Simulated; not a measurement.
# WO3: structure and electronic properties

This session takes WO3 and sets out to relax cell and atoms and compute bands, density of states and charges.

Program: an electronic-structure code. Level of theory: DFT PBE+U, scalar-relativistic, plane waves, PAW. These are calculated values, not measurements.

## 1. Starting point

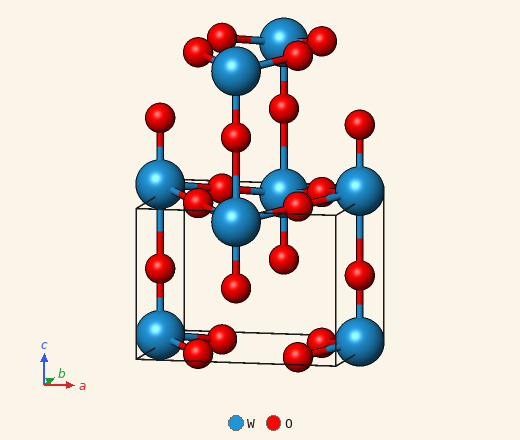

Start, viewed slightly off an axis; tungsten blue, oxygen red. 1×1×2 cells are drawn. Atoms on the faces are drawn again on the opposite ones.

As a file:

```xyz
8
Lattice="5.3031 0.0000 0.0000 0.0000 5.3031 0.0000 0.0000 0.0000 3.9348" Properties=species:S:1:pos:R:3 pbc="T T T"
W     2.6515    0.0000    3.6735
W     0.0000    2.6515    0.2613
O     1.3258    3.9773    0.0000
O     3.9773    3.9773    0.0000
O     3.9773    1.3258    0.0000
O     1.3258    1.3258    0.0000
O     2.6515    0.0000    1.9438
O     0.0000    2.6515    1.9910
```

Source of the structure: the Crystallography Open Database.

## 2. Probe: one point at the start

input.yaml reads:

```yaml
crystal:
  lattice:
    - [5.3031, 0.0, 0.0]
    - [0.0, 5.3031, 0.0]
    - [0.0, 0.0, 3.9348]
  atoms:
    - { symbol: W, position: [0.5, 0.0, 0.9336] }
    - { symbol: W, position: [0.0, 0.5, 0.0664] }
    - { symbol: O, position: [0.25, 0.75, 0.0] }
    - { symbol: O, position: [0.75, 0.75, 0.0] }
    - { symbol: O, position: [0.75, 0.25, 0.0] }
    - { symbol: O, position: [0.25, 0.25, 0.0] }
    - { symbol: O, position: [0.5, 0.0, 0.494] }
    - { symbol: O, position: [0.0, 0.5, 0.506] }
basis:
  ecutwfc: 420
kpoints:
  mp_grid: { grid: [4, 4, 4] }
hamiltonian:
  xc: pbe
  hubbard: { sites: [{ species: W, l: d, u_eff: 6.2 }] }
scf:
  occupations: { method: gaussian, width: 0.1 }
output:
  forces: true
  stress: true
  eigenvalues: true
```

On the command line:

```sh
$ dft run input.yaml --threads 2 --pin off --max-ram 5120MiB --backend cpu --events-out ev --progress --plain --runs-dir out
```

Log (excerpt; [...] marks lines left out):

```text
Warning: RAYON_NUM_THREADS=2 ignored (pool sized by the plan → 2); use --threads N
W: projections on atomic orbitals take those of the free atom [Kr 4d10 4f14] 5s2 5p6 5d4 6s2, of charge +0.00 (hamiltonian.pseudopotentials.projection_atoms); the dataset's partial waves leave at most 6.5e-5 of an orbital's norm unspanned inside its sphere
O: projections on atomic orbitals take those of the free atom [He] 2s2 2p4, of charge +0.00 (hamiltonian.pseudopotentials.projection_atoms); the dataset's partial waves leave at most 1.9e-8 of an orbital's norm unspanned inside its sphere
[...]
Pseudopotentials: kind: paw
Pseudopotential: W, paw, valence charge 14, recommended cutoff 420 eV (normal), W.paw
[...]
Fermi energy:    7.030281 eV
[...]
--- Forces (eV/Å), atoms counted from 1 ---
  atom   1  W      0.00000000     0.00000000     0.90472145
  atom   2  W      0.00000000     0.00000000    -0.90472145
  atom   3  O      0.00000000     0.00000000     0.00000000
  atom   4  O      0.00000000    -0.00000000     0.00000000
  atom   5  O      0.00000000    -0.00000000     0.00000000
  atom   6  O      0.00000000    -0.00000000     0.00000000
  atom   7  O      0.00000000     0.00000000    -1.20633147
  atom   8  O      0.00000000     0.00000000     1.20633147
[...]
--- Stress (GPa, compression-positive) ---
        6.905913       0.000000       0.000000
        0.000000       6.905913       0.000000
        0.000000       0.000000      10.653627
  P = ⅓ Tr σ = 8.1552 GPa (81.552 kbar)
--- Band table (eV; the first three rows and the last of 18) ---
[...]
Occupation matrices written to <dir>
```

Run time: 3.1 s. Hardware: 2 threads of Arm Neoverse V2, shared host; peak memory 0.42 GiB.

From the probe: pressure 8.2 GPa, largest force 1.21 eV/Å, gap on this mesh 1.21 eV. With stress or forces this large, a rough relaxation on a coarse mesh goes ahead of the careful one.

(Part 1 of 4 ends here.)
